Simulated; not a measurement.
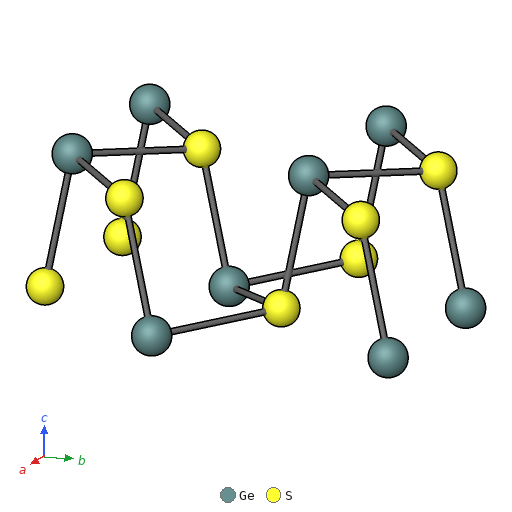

System: GeS (a slab or sheet, periodic in two directions). The picture shows the slab (repeated in the plane, vacuum cut away).

The given structure:
```yaml
crystal:
  lattice:
    - [3.68880, 0.00000, 0.00000]
    - [0.00000, 4.27940, 0.00000]
    - [0.00000, 0.00000, 31.35070]
  atoms:
    - { symbol: Ge, position: [0.75000, 0.62769, 0.45927] }
    - { symbol: S, position: [0.25000, 0.01235, 0.46555] }
    - { symbol: S, position: [0.75000, 0.51235, 0.53445] }
    - { symbol: Ge, position: [0.25000, 0.12769, 0.54073] }
```

Input of one of the runs behind the figure:
```
crystal:
  lattice:
    - [3.688849168, 0.0, 0.0]
    - [0.0, 4.3649665131, 0.0]
    - [0.0, 0.0, 31.3507275075]
  atoms:
    - { symbol: Ge, position: [0.75, 0.6276892151, 0.4592663396] }
    - { symbol: S, position: [0.25, 0.0123526315, 0.4655524654] }
    - { symbol: S, position: [0.75, 0.5123526315, 0.5344475346] }
    - { symbol: Ge, position: [0.25, 0.1276892151, 0.5407336604] }
  periodic: [true, true, false]
basis:
  ecutwfc: 420
kpoints:
  mp_grid: { grid: [8, 6, 1] }
  band_path:
    path:
      - [0, 0, 0]
      - [0.5, 0, 0]
      - [0.5, 0.5, 0]
      - [0, 0.5, 0]
      - [0, 0, 0]
      - [0.5, 0.5, 0]
    npoints: 8
hamiltonian:
  xc: pbe
  dispersion: d3bj
scf:
  occupations: { method: gaussian, width: 0.02 }
output:
  forces: true
  stress: true
  eigenvalues: true
  write_density: true
  write_potential: true
  elf: true
  volumetric_format: npy
relax:
  adjacent_minimum: "off"
  f_tol: 0.01
  max_steps: 40
```

Launched with:
```bash
dft run input.yaml --threads 2 --pin off --max-ram 5120MiB --backend cpu --events-out ev --progress --plain --runs-dir out
```

Calculation: a free-standing sheet under strain in its plane, atoms relaxed at each strain, energy counts from the given unstrained cell, the sheet is isolated along c, plane waves with PAW datasets, Γ-centred k mesh. Level: PBE with D3(BJ), no spin polarisation.

- wave cutoff: 420 eV
- k mesh: 8×6×1
- occupations: Gaussian
- smearing width: 0.02 eV
- boundary: isolated
- strain kind: along y

What does the calculation give for the energy change against strain? The strain takes the values −2, 0, 2, 5 %.

The energy rises on both sides of the starting structure, which is therefore the lowest of these points. The energy change is 6.62 meV/cell at strain −2 % and 25.17 meV/cell at 5 %; the lowest computed point is at strain 0 % (0.00 meV/cell).

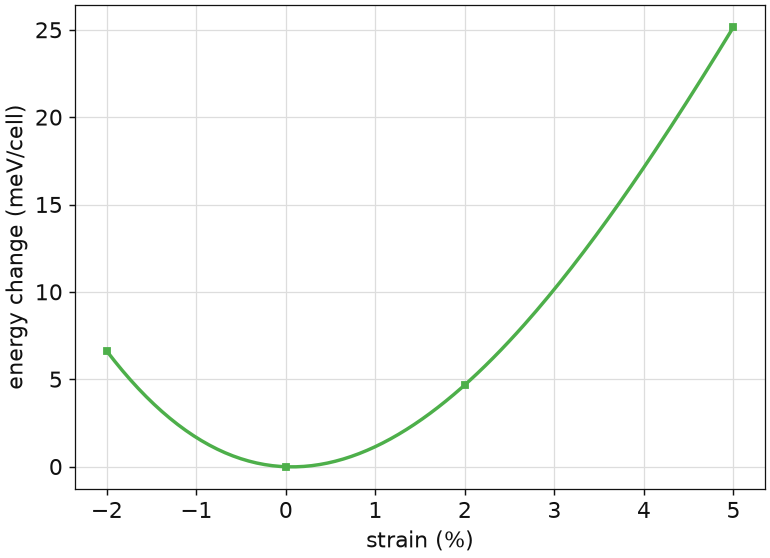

Note: xc potential rough in thin density.

Wall times with 4 atoms in the input: PBE+D3(BJ) relaxation (3 runs), 41 to 52 s each on 2 threads of Intel Xeon Platinum 8375C (Ice Lake); PBE+D3(BJ) cell relaxation, 2 min on 2 threads of Arm Neoverse V1. The times give a sense of scale, and aren't a controlled comparison. The hosts were shared, and the program was a development build.
